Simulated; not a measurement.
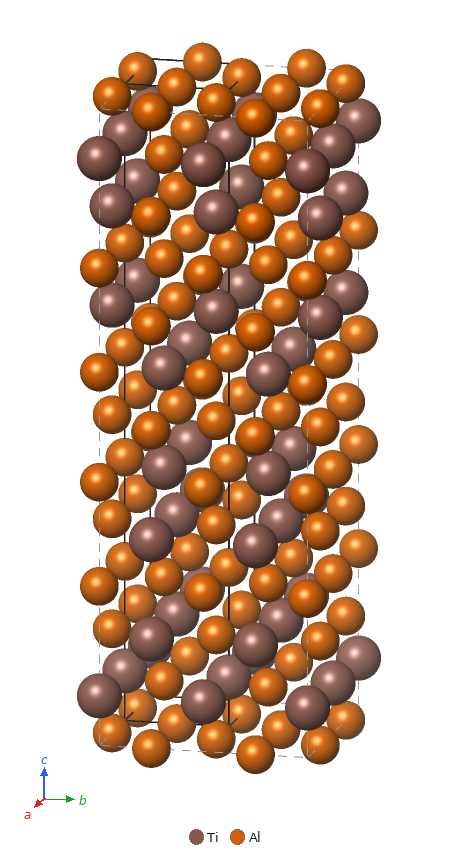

We look at a spheres-only model of the crystal slightly off an axis. The structure is repeated 2×2×1 times; solid lines mark one conventional unit cell.

Formula: TiAl$_{2}$. The structure has I4_1/amd (No. 141) symmetry and a body-centred tetragonal lattice. One cell contains 8 Ti, 16 Al, 24 atoms in all. Ti is coordinated by ten Al and two Ti. Al takes two kinds of site: 8e with six Ti and six Al; 8e with eight Al and four Ti in a cuboctahedral arrangement.

Its origin is a structure listed in the Materials Project. Earlier steps of the study may have refined or changed the cell and positions. It was run through an electronic-structure code as a DFT input.

The r2SCAN single point behind this (12 atoms in its input) needed 11 s of wall time on 4 threads of Arm Neoverse V1, with a peak memory of 1.1 GiB. The host was shared with other jobs. The program was a development build.
